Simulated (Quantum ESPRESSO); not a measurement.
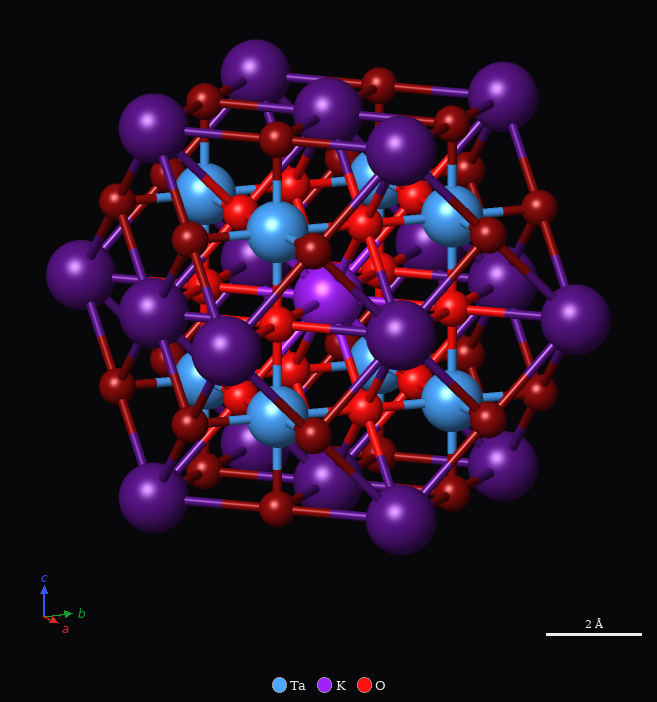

*The structure (ball-and-stick view of the cell of the calculation, seen slightly off an axis; neighbours outside the cell are drawn fainter).*

# KTaO₃: single-point calculation

System: KTaO₃ (5 atoms in the cell).
Method: Kohn-Sham DFT of a periodic cell, LDA, GBRV 1.5 LDA, no spin polarisation (Quantum ESPRESSO 7.5).

The structure derives from an entry of the Crystallography Open Database. The volume is scaled by 1.02.

**Input**
```
&CONTROL
  calculation = 'scf'
  prefix = 'pwscf'
  outdir = './tmp'
  pseudo_dir = './pseudo'
  tstress = .true.
  disk_io = 'nowf'
/
&SYSTEM
  ibrav = 0
  nat = 5
  ntyp = 3
  ecutwfc = 56
  ecutrho = 448
  nbnd = 28
  occupations = 'smearing'
  smearing = 'fd'
  degauss = 0.00367493
/
&ELECTRONS
  conv_thr = 1d-09
  electron_maxstep = 120
  mixing_beta = 0.5
/
ATOMIC_SPECIES
Ta   180.9479 ta_lda_v1.uspp.F.UPF
K     39.0983 k_lda_v1.4.uspp.F.UPF
O     15.9990 o_lda_v1.2.uspp.F.UPF
CELL_PARAMETERS angstrom
   4.0147133525    0.0000000000    0.0000000000
   0.0000000000    4.0147133525    0.0000000000
   0.0000000000    0.0000000000    4.0147133525
ATOMIC_POSITIONS crystal
Ta     0.0000000000    0.0000000000    0.0000000000
K      0.5000000000    0.5000000000    0.5000000000
O      0.0000000000    0.0000000000    0.5000000000
O      0.0000000000    0.5000000000    0.0000000000
O      0.5000000000    0.0000000000    0.0000000000
K_POINTS automatic
7 7 7 0 0 0
```

Launch command:
```bash
OMP_NUM_THREADS=1 mpirun -n 2 pw.x -nk 2 -in pw.in > pw.out
```

**The program's output**
```
This program is part of the open-source Quantum ESPRESSO suite
     for quantum simulation of materials; please cite
         "P. Giannozzi et al., J. Phys.:Condens. Matter 21 395502 (2009);
         "P. Giannozzi et al., J. Phys.:Condens. Matter 29 465901 (2017);
         "P. Giannozzi et al., J. Chem. Phys. 152 154105 (2020);
          URL
     in publications or presentations arising from this work. More details at

     Message from routine setup:
     using ibrav=0 with symmetry is DISCOURAGED, use correct ibrav instead

     K-points division:     npool     =       2
     Subspace diagonalization in iterative solution of the eigenvalue problem:
     a serial algorithm will be used

     G-vector sticks info
     --------------------
     sticks:   dense  smooth     PW     G-vecs:    dense   smooth      PW
     Sum        2061    1033    293                69983    24837    3887

     Using Slab Decomposition

     bravais-lattice index     =            0
     lattice parameter (alat)  =       7.5867  a.u.
     unit-cell volume          =     436.6769 (a.u.)^3
     number of atoms/cell      =            5
     number of atomic types    =            3
     number of electrons       =        40.00
     number of Kohn-Sham states=           28
     kinetic-energy cutoff     =      56.0000  Ry
     charge density cutoff     =     448.0000  Ry
     scf convergence threshold =      1.0E-09
     mixing beta               =       0.5000
     number of iterations used =            8  plain     mixing
     Exchange-correlation= SLA  PZ   NOGX NOGC
                           (   1   1   0   0   0   0   0)

     celldm(1)=   7.586709  celldm(2)=   0.000000  celldm(3)=   0.000000
     celldm(4)=   0.000000  celldm(5)=   0.000000  celldm(6)=   0.000000

     crystal axes: (cart. coord. in units of alat)
               a(1) = (   1.000000   0.000000   0.000000 )
               a(2) = (   0.000000   1.000000   0.000000 )
               a(3) = (   0.000000   0.000000   1.000000 )

     reciprocal axes: (cart. coord. in units 2 pi/alat)
               b(1) = (  1.000000  0.000000  0.000000 )
               b(2) = (  0.000000  1.000000  0.000000 )
               b(3) = (  0.000000  0.000000  1.000000 )

     PseudoPot. # 1 for Ta read from file:
     ta_lda_v1.uspp.F.UPF
     Pseudo is Ultrasoft + core correction, Zval = 13.0
     Generated by new atomic code, or converted to UPF format
     Using radial grid of  921 points,  7 beta functions with:
                l(1) =   0
                l(2) =   0
                l(3) =   1
                l(4) =   1
                l(5) =   2
                l(6) =   2
                l(7) =   3
     Q(r) pseudized with  6 coefficients,  rinner =    1.300   1.300   1.300
                                                       1.300   1.300   1.300
                                                       1.300

     PseudoPot. # 2 for K  read from file:
     k_lda_v1.4.uspp.F.UPF
     Pseudo is Ultrasoft + core correction, Zval =  9.0
     Generated by new atomic code, or converted to UPF format
     Using radial grid of  841 points,  6 beta functions with:
                l(1) =   0
                l(2) =   0
                l(3) =   1
                l(4) =   1
                l(5) =   2
                l(6) =   2
     Q(r) pseudized with  6 coefficients,  rinner =    1.500   1.500   1.500
                                                       1.500   1.500

     PseudoPot. # 3 for O  read from file:
     o_lda_v1.2.uspp.F.UPF
     Pseudo is Ultrasoft + core correction, Zval =  6.0
     Generated by new atomic code, or converted to UPF format
     Using radial grid of  737 points,  5 beta functions with:
                l(1) =   0
                l(2) =   0
                l(3) =   1
                l(4) =   1
                l(5) =   2
     Q(r) pseudized with  8 coefficients,  rinner =    0.900   0.900   0.900
                                                       0.900   0.900

     atomic species   valence    mass     pseudopotential
     Ta               13.00   180.94790     Ta( 1.00)
     K                 9.00    39.09830     K ( 1.00)
     O                 6.00    15.99900     O ( 1.00)

     48 Sym. Ops., with inversion, found

   Cartesian axes

     site n.     atom                  positions (alat units)
         1        Ta     tau(   1) = (   0.0000000   0.0000000   0.0000000  )
         2        K      tau(   2) = (   0.5000000   0.5000000   0.5000000  )
         3        O      tau(   3) = (   0.0000000   0.0000000   0.5000000  )
         4        O      tau(   4) = (   0.0000000   0.5000000   0.0000000  )
         5        O      tau(   5) = (   0.5000000   0.0000000   0.0000000  )

     number of k points=    20  Fermi-Dirac smearing, width (Ry)=  0.0037
                       cart. coord. in units 2pi/alat
        k(    1) = (   0.0000000   0.0000000   0.0000000), wk =   0.0058309
        k(    2) = (   0.0000000   0.0000000   0.1428571), wk =   0.0349854
        k(    3) = (   0.0000000   0.0000000   0.2857143), wk =   0.0349854
        k(    4) = (   0.0000000   0.0000000   0.4285714), wk =   0.0349854
        k(    5) = (   0.0000000   0.1428571   0.1428571), wk =   0.0699708
        k(    6) = (   0.0000000   0.1428571   0.2857143), wk =   0.1399417
        k(    7) = (   0.0000000   0.1428571   0.4285714), wk =   0.1399417
        k(    8) = (   0.0000000   0.2857143   0.2857143), wk =   0.0699708
        k(    9) = (   0.0000000   0.2857143   0.4285714), wk =   0.1399417
        k(   10) = (   0.0000000   0.4285714   0.4285714), wk =   0.0699708
        k(   11) = (   0.1428571   0.1428571   0.1428571), wk =   0.0466472
        k(   12) = (   0.1428571   0.1428571   0.2857143), wk =   0.1399417
        k(   13) = (   0.1428571   0.1428571   0.4285714), wk =   0.1399417
        k(   14) = (   0.1428571   0.2857143   0.2857143), wk =   0.1399417
        k(   15) = (   0.1428571   0.2857143   0.4285714), wk =   0.2798834
        k(   16) = (   0.1428571   0.4285714   0.4285714), wk =   0.1399417
        k(   17) = (   0.2857143   0.2857143   0.2857143), wk =   0.0466472
        k(   18) = (   0.2857143   0.2857143   0.4285714), wk =   0.1399417
        k(   19) = (   0.2857143   0.4285714   0.4285714), wk =   0.1399417
        k(   20) = (   0.4285714   0.4285714   0.4285714), wk =   0.0466472

     Dense  grid:    69983 G-vectors     FFT dimensions: (  54,  54,  54)

     Smooth grid:    24837 G-vectors     FFT dimensions: (  40,  40,  40)

     Initial potential from superposition of free atoms

     starting charge      39.4963, renormalised to      40.0000

     negative rho (up, down):  9.289E-02 0.000E+00
     Starting wfcs are   33 randomized atomic wfcs

     Self-consistent Calculation

     iteration #  1     ecut=    56.00 Ry     beta= 0.50
     Davidson diagonalization with overlap
     ethr =  1.00E-02,  avg # of iterations =  6.3

     negative rho (up, down):  9.410E-02 0.000E+00

     total energy              =    -295.73255506 Ry
     estimated scf accuracy    <       1.52717434 Ry

     iteration #  2     ecut=    56.00 Ry     beta= 0.50
     Davidson diagonalization with overlap
     ethr =  3.82E-03,  avg # of iterations =  2.4

     negative rho (up, down):  9.508E-02 0.000E+00

     total energy              =    -296.09057817 Ry
     estimated scf accuracy    <       1.12692380 Ry

     iteration #  3     ecut=    56.00 Ry     beta= 0.50
     Davidson diagonalization with overlap
     ethr =  2.82E-03,  avg # of iterations =  1.9

     negative rho (up, down):  9.574E-02 0.000E+00

     total energy              =    -296.32360335 Ry
     estimated scf accuracy    <       0.02866767 Ry

     iteration #  4     ecut=    56.00 Ry     beta= 0.50
     Davidson diagonalization with overlap
     ethr =  7.17E-05,  avg # of iterations =  8.1

     negative rho (up, down):  9.662E-02 0.000E+00

     total energy              =    -296.32901041 Ry
     estimated scf accuracy    <       0.00406237 Ry

     iteration #  5     ecut=    56.00 Ry     beta= 0.50
     Davidson diagonalization with overlap
     ethr =  1.02E-05,  avg # of iterations =  4.8

     negative rho (up, down):  9.681E-02 0.000E+00

     total energy              =    -296.32952544 Ry
     estimated scf accuracy    <       0.00139109 Ry

     iteration #  6     ecut=    56.00 Ry     beta= 0.50
     Davidson diagonalization with overlap
     ethr =  3.48E-06,  avg # of iterations =  3.2

     negative rho (up, down):  9.685E-02 0.000E+00

     total energy              =    -296.32997161 Ry
     estimated scf accuracy    <       0.00027791 Ry

     iteration #  7     ecut=    56.00 Ry     beta= 0.50
     Davidson diagonalization with overlap
     ethr =  6.95E-07,  avg # of iterations =  1.8

     negative rho (up, down):  9.686E-02 0.000E+00

     total energy              =    -296.32999102 Ry
     estimated scf accuracy    <       0.00002060 Ry

     iteration #  8     ecut=    56.00 Ry     beta= 0.50
     Davidson diagonalization with overlap
     ethr =  5.15E-08,  avg # of iterations =  3.8

     negative rho (up, down):  9.687E-02 0.000E+00

     total energy              =    -296.33000089 Ry
     estimated scf accuracy    <       0.00000348 Ry

     iteration #  9     ecut=    56.00 Ry     beta= 0.50
     Davidson diagonalization with overlap
     ethr =  8.70E-09,  avg # of iterations =  1.9

     negative rho (up, down):  9.687E-02 0.000E+00

     total energy              =    -296.33000071 Ry
     estimated scf accuracy    <       0.00000095 Ry

     iteration # 10     ecut=    56.00 Ry     beta= 0.50
     Davidson diagonalization with overlap
     ethr =  2.38E-09,  avg # of iterations =  2.7

     negative rho (up, down):  9.687E-02 0.000E+00

     total energy              =    -296.33000096 Ry
     estimated scf accuracy    <          7.3E-09 Ry

     iteration # 11     ecut=    56.00 Ry     beta= 0.50
     Davidson diagonalization with overlap
     ethr =  1.83E-11,  avg # of iterations =  5.2

     negative rho (up, down):  9.687E-02 0.000E+00

     total energy              =    -296.33000098 Ry
     estimated scf accuracy    <          5.7E-09 Ry

     iteration # 12     ecut=    56.00 Ry     beta= 0.50
     Davidson diagonalization with overlap
     ethr =  1.44E-11,  avg # of iterations =  2.0

     negative rho (up, down):  9.687E-02 0.000E+00

     End of self-consistent calculation

          k = 0.0000 0.0000 0.0000 (  3071 PWs)   bands (ev):

   -59.4103 -25.9061 -25.9061 -25.9061 -18.7638  -9.0007  -8.2644  -8.2644
    -2.5176  -2.5176  -2.5176   5.7123   5.7123   5.7123   7.1068   7.1068
     7.1068   7.5166   7.5166   7.5166  10.1867  10.1867  10.1867  14.3903
    14.7541  14.7541  15.9512  15.9512

          k = 0.0000 0.0000 0.1429 (  3062 PWs)   bands (ev):

   -59.4102 -25.9208 -25.9055 -25.9055 -18.7587  -8.9451  -8.2598  -8.1604
    -2.5102  -2.5102  -2.4896   5.2230   5.6912   5.6912   6.7964   6.7964
     6.9863   7.0125   7.4214   7.4214  10.2149  10.7970  10.7970  14.7261
    14.7645  15.5411  16.2057  16.2561

          k = 0.0000 0.0000 0.2857 (  3070 PWs)   bands (ev):

   -59.4102 -25.9536 -25.9040 -25.9040 -18.7470  -8.8915  -8.2496  -7.8186
    -2.4935  -2.4935  -2.4258   3.9460   5.6451   5.6451   6.2290   6.2290
     6.3576   6.8122   7.3421   7.3421  10.2802  11.9639  11.9639  14.7813
    15.4583  16.5485  16.8051  17.3843

          k = 0.0000 0.0000 0.4286 (  3090 PWs)   bands (ev):

   -59.4101 -25.9796 -25.9029 -25.9029 -18.7377  -8.8902  -8.2414  -7.4555
    -2.4801  -2.4801  -2.3740   2.9081   5.6188   5.6188   5.8652   5.8652
     6.0487   6.6616   7.2992   7.2992  10.3343  12.8632  12.8632  14.7917
    16.1797  16.8998  17.3203  18.4542

          k = 0.0000 0.1429 0.1429 (  3067 PWs)   bands (ev):

   -59.4102 -25.9204 -25.9200 -25.9048 -18.7540  -8.8737  -8.1960  -8.1277
    -2.5206  -2.5019  -2.4574   5.1325   5.2778   5.6665   6.2073   6.6046
     6.9222   7.0566   7.2195   7.2515  10.7598  10.8775  11.2119  14.9171
    15.3564  15.8980  16.4530  16.5238

          k = 0.0000 0.1429 0.2857 (  3089 PWs)   bands (ev):

   -59.4102 -25.9529 -25.9186 -25.9034 -18.7434  -8.7940  -8.1659  -7.8237
    -2.5100  -2.4830  -2.4182   3.9418   5.1015   5.5485   5.6101   6.1310
     6.5751   6.9909   7.0643   7.2156  10.8671  11.9822  12.1840  15.1489
    15.9671  16.8490  17.0151  17.5820

          k = 0.0000 0.1429 0.4286 (  3084 PWs)   bands (ev):

   -59.4101 -25.9788 -25.9174 -25.9022 -18.7349  -8.7803  -8.1575  -7.4671
    -2.4894  -2.4678  -2.3980   2.9045   4.8951   5.3389   5.5687   5.7976
     6.3996   6.9529   7.0088   7.1166  10.9146  12.8719  13.0214  15.2187
    16.6582  17.1839  17.5154  18.7613

          k = 0.0000 0.2857 0.2857 (  3079 PWs)   bands (ev):

   -59.4101 -25.9515 -25.9508 -25.9020 -18.7351  -8.6572  -7.8967  -7.7984
    -2.5218  -2.4591  -2.4244   3.8899   3.9907   4.6154   5.5272   5.8445
     6.5723   6.7500   6.8085   7.6156  11.9438  12.0839  12.8381  15.3928
    16.9287  17.4780  17.6714  18.4110

          k = 0.0000 0.2857 0.4286 (  3083 PWs)   bands (ev):

   -59.4100 -25.9770 -25.9498 -25.9008 -18.7285  -8.6068  -7.8603  -7.4933
    -2.5068  -2.4506  -2.4398   2.8958   3.9575   4.1625   5.4553   5.5936
     6.5740   6.6391   6.7595   7.7488  12.0428  12.8919  13.5213  15.5054
    17.6058  17.8627  18.1941  18.9464

          k = 0.0000 0.4286 0.4286 (  3090 PWs)   bands (ev):

   -59.4100 -25.9755 -25.9754 -25.8997 -18.7233  -8.5271  -7.5245  -7.5069
    -2.5128  -2.4941  -2.4170   2.8162   2.9723   3.7291   5.3635   5.3938
     6.4918   6.6876   6.7361   8.0467  12.8947  12.9188  14.0890  15.5853
    18.0244  18.1680  19.2140  19.2252

          k = 0.1429 0.1429 0.1429 (  3086 PWs)   bands (ev):

   -59.4102 -25.9199 -25.9193 -25.9193 -18.7496  -8.7822  -8.1214  -8.1214
    -2.5232  -2.5232  -2.4184   5.0246   5.2700   5.2700   6.1515   6.1515
     6.3273   7.1954   7.1954   7.2875  11.1456  11.2815  11.2815  15.4573
    15.9242  15.9242  16.7217  16.7217

          k = 0.1429 0.1429 0.2857 (  3089 PWs)   bands (ev):

   -59.4101 -25.9521 -25.9181 -25.9178 -18.7398  -8.6711  -8.1072  -7.8236
    -2.5294  -2.5128  -2.3886   3.9388   4.9629   5.2363   5.5092   5.6166
     6.2392   7.0635   7.1434   7.3065  11.2868  12.1886  12.2277  15.9498
    16.1102  17.0512  17.2211  17.7140

          k = 0.1429 0.1429 0.4286 (  3076 PWs)   bands (ev):

   -59.4101 -25.9780 -25.9169 -25.9166 -18.7320  -8.6469  -8.0957  -7.4733
    -2.5348  -2.4615  -2.4064   2.9027   4.7522   5.1386   5.2647   5.3891
     6.2723   6.9237   7.1026   7.2308  11.3388  13.0147  13.0579  15.9516
    16.8317  17.3652  17.6961  18.7883

          k = 0.1429 0.2857 0.2857 (  3090 PWs)   bands (ev):

   -59.4101 -25.9507 -25.9502 -25.9165 -18.7319  -8.4901  -7.8805  -7.7873
    -2.5483  -2.5417  -2.3840   3.8907   3.9941   4.6320   5.1143   5.4335
     5.7900   7.0808   7.1691   7.6236  12.1898  12.3149  12.8644  16.2844
    17.0065  17.6768  17.7281  18.4218

          k = 0.1429 0.2857 0.4286 (  3092 PWs)   bands (ev):

   -59.4100 -25.9762 -25.9491 -25.9153 -18.7256  -8.4296  -7.8388  -7.4873
    -2.5687  -2.5142  -2.4239   2.8980   3.9668   4.2165   5.0326   5.2170
     5.7722   7.0663   7.1276   7.7554  12.2916  13.0669  13.5434  16.4233
    17.5640  17.9490  18.1871  18.5777

          k = 0.1429 0.4286 0.4286 (  3110 PWs)   bands (ev):

   -59.4100 -25.9748 -25.9747 -25.9141 -18.7204  -8.3395  -7.5102  -7.4911
    -2.5607  -2.5603  -2.4647   2.8236   2.9750   3.8414   5.0167   5.0580
     5.6467   7.1088   7.1383   8.0526  13.0801  13.1050  14.1129  16.4494
    18.0143  18.1678  18.5998  18.6933

          k = 0.2857 0.2857 0.2857 (  3097 PWs)   bands (ev):

   -59.4100 -25.9493 -25.9486 -25.9486 -18.7248  -8.1605  -7.7622  -7.7622
    -2.6086  -2.6086  -2.4111   3.8697   4.0035   4.0035   4.6315   4.9080
     4.9080   7.4628   7.4628   7.7202  12.8288  12.9571  12.9571  17.0140
    17.7737  17.7737  18.4638  18.4639

          k = 0.2857 0.2857 0.4286 (  3101 PWs)   bands (ev):

   -59.4100 -25.9745 -25.9477 -25.9473 -18.7190  -8.0430  -7.7417  -7.4739
    -2.6577  -2.6046  -2.4885   2.9025   3.9727   4.0144   4.2752   4.6113
     4.9111   7.5053   7.6271   7.8327  12.9535  13.5319  13.6367  17.4027
    17.6266  17.7955  18.5177  18.7867

          k = 0.2857 0.4286 0.4286 (  3098 PWs)   bands (ev):

   -59.4099 -25.9732 -25.9731 -25.9463 -18.7138  -7.8806  -7.4765  -7.4546
    -2.6849  -2.6687  -2.5893   2.8384   2.9811   4.0276   4.0956   4.5874
     4.6000   7.7017   7.7249   8.0673  13.5984  13.6263  14.1645  17.1598
    17.5874  17.7263  18.9577  19.0424

          k = 0.4286 0.4286 0.4286 (  3094 PWs)   bands (ev):

   -59.4099 -25.9719 -25.9718 -25.9718 -18.7084  -7.4873  -7.4245  -7.4245
    -2.7557  -2.7557  -2.7120   2.7860   2.9860   2.9860   4.2564   4.3428
     4.3428   8.0457   8.0457   8.0988  14.1548  14.2148  14.2148  17.0589
    17.0589  17.0953  18.7357  20.2289

     the Fermi energy is     9.1921 ev

!    total energy              =    -296.33000098 Ry
     estimated scf accuracy    <          2.6E-10 Ry
     smearing contrib. (-TS)   =      -0.00000000 Ry
     internal energy E=F+TS    =    -296.33000098 Ry

     The total energy is F=E-TS. E is the sum of the following terms:
     one-electron contribution =     -74.93364157 Ry
     hartree contribution      =      57.15103255 Ry
     xc contribution           =     -72.54719858 Ry
     ewald contribution        =    -206.00019338 Ry

     convergence has been achieved in  12 iterations

     Computing stress (Cartesian axis) and pressure

     negative rho (up, down):  9.687E-02 0.000E+00
          total   stress  (Ry/bohr**3)                   (kbar)     P=      -88.30
  -0.00060025   0.00000000   0.00000000          -88.30        0.00        0.00
   0.00000000  -0.00060025   0.00000000            0.00      -88.30        0.00
   0.00000000   0.00000000  -0.00060025            0.00        0.00      -88.30

=------------------------------------------------------------------------------=
   JOB DONE.
=------------------------------------------------------------------------------=
```

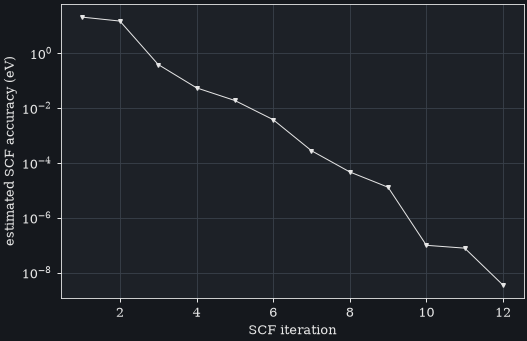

*Convergence of the self-consistent field: estimated SCF accuracy against the iteration.*

The field takes 12 iterations in all.

**Key numbers**

| quantity | value |
| --- | --- |
| outcome | converged |
| space group (tolerance 0.01 Å) | Pm-3m (221) |
| electrons treated | 40 |
| free energy | −4031.7751 eV |
| Fermi energy | 9.192 eV |
| gap on the k-point mesh | 2.09 eV |
| pressure | −8.83 GPa |
| hardware | 2 threads of Arm Neoverse V2, 112 GiB of memory available, shared host |
| wall time | 31 s (CPU time 62 s) |
| peak memory | 0.6 GiB |

**Remarks**

Notes on the run: negative rho. Spin–orbit coupling is left out, which matters for Ta. The cell is under a tension of 8.8 GPa at this level, so it is not at its equilibrium volume.
